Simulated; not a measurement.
System: NiH.

```
Ni H
1.0
     3.67734    0.00000    0.00000
     0.00000    3.67734    0.00000
     0.00000    0.00000    3.67734
Ni H
4 4
Direct
  0.00000 0.00000 0.00000
  0.50000 0.50000 0.00000
  0.50000 0.00000 0.50000
  0.00000 0.50000 0.50000
  0.50000 0.00000 0.00000
  0.00000 0.50000 0.00000
  0.00000 0.00000 0.50000
  0.50000 0.50000 0.50000
```

Space group Fm-3m; a structure from a database of computed crystals, not necessarily the ambient phase; computed pressure about 8 GPa in this cell; computed without spin polarisation.

Method: DFT PBE, scalar-relativistic, plane waves, PAW.

What can the converged valence pseudo-density and electron localisation function tell about the bonding?

Answer. Ni–H (1.84 Å): the density is about 0.58 e/Å³ at the midpoint; the ELF climbs to about 0.95 towards the hydrogen.

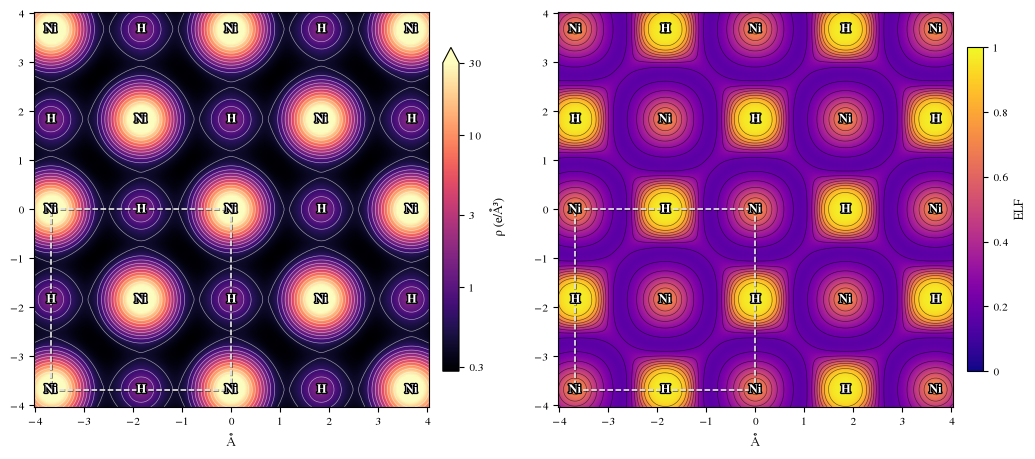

Computed valence pseudo-density and electron localisation function on the (001) plane of the conventional cell, in this order. 

The density is the valence pseudo-density of a PAW calculation; it isn't the true density close to the nuclei.

Cost: the PBE single point behind this (2 atoms in its input) took 7.9 s (wall time) on one thread of Arm Neoverse N1, with a peak memory of 0.32 GiB. The command was `dft run input.yaml --threads 1 --pin off --max-ram 1228MiB --backend cpu --events-out ev --progress --plain --runs-dir out`. The host was shared, so the time is rough. The program was a development build.
